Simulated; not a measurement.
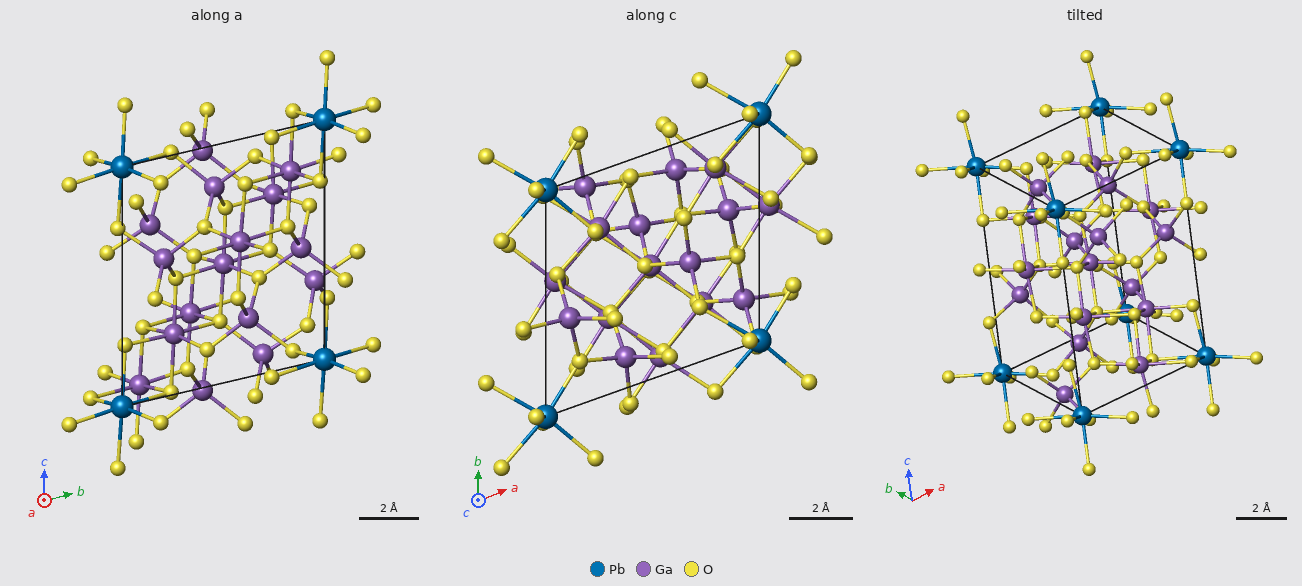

A ball-and-stick rendering, viewed along the a axis, along the c axis and slightly off an axis. The frame is the simulation cell; atoms at its boundary are shown with their periodic copies. Some atoms of the next cells are drawn as well.

State composition, symmetry and coordination.

The structure is one of Ga15PbO24. Apart from translations it has no symmetry (space group P1). Cell content: 15 Ga, 1 Pb, 24 O, that is 1 formula unit. About every Pb there are six O in a distorted octahedral arrangement at about 2.1 to 2.2 Å. The bonds build a three-dimensional framework.

Origin of the cell: a structure listed in the Materials Project, repeated into a supercell with a point defect put in. The atoms were relaxed in a fixed cell with the program, DFT PBEsol, scalar-relativistic, plane waves, PAW.

Run time: the PBEsol relaxation behind this (40 atoms in its input) took 52 s of wall time on 8 threads of Arm Neoverse V2, with a peak memory of 2.1 GiB. The host was shared with other jobs. The program was a development build.
